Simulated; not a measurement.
System: PtRh (space group R-3m).

Method: all-electron LAPW DFT, no spin polarisation; energies at scaled volumes of the given cell, shape and fractions fixed, counted from the fit's minimum, third-order Birch-Murnaghan fit. All runs: no spin polarisation.

- k mesh: 11×11×11
- occupations: Fermi–Dirac
- smearing width: 0.05 eV
- potentials: all electron LAPW, scalar relativistic

Describe the result: the pressure against volume, with one curve for each functional. The cases: PBEsol; LDA.

The fitted equilibrium volumes, smallest first, are LDA 13.999, PBEsol 14.276 Å³/atom. The fitted bulk moduli, smallest first, are PBEsol 290.7, LDA 311.9 GPa. For PBEsol, the pressure falls from 13.77 GPa at volume 13.68 Å³/atom to −18.40 GPa at 15.43 Å³/atom, and changes sign near 14.28 Å³/atom. For LDA, the pressure falls from 7.53 GPa at volume 13.68 Å³/atom to −23.50 GPa at 15.43 Å³/atom, and changes sign near 14.00 Å³/atom.

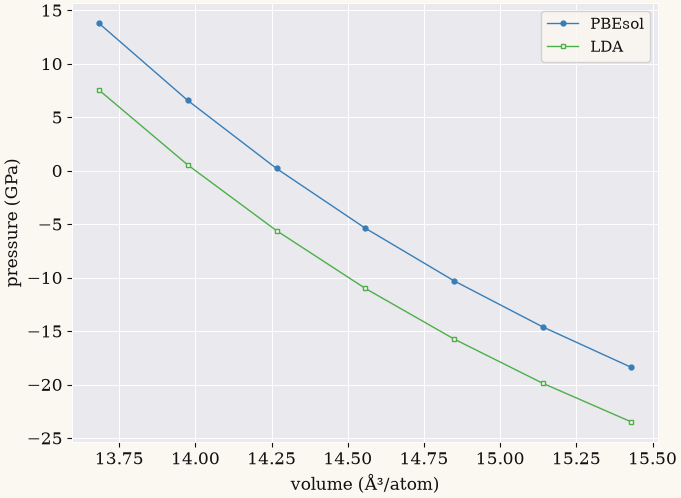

Keep in mind: spin-orbit coupling left out, heavy elements; the atomic fractions, and in a volume scan the shape, are frozen while scaling, which makes layered, chain and framework solids too stiff.

Wall-clock times with 2 atoms in the input: PBEsol equation of state, 6.5 min; LDA equation of state, 6.9 min. They ran on one thread of AMD EPYC 7R43 (Zen 3). The times give a sense of scale, and aren't a controlled comparison. The hosts were shared, so the times are rough. The program was a development build.
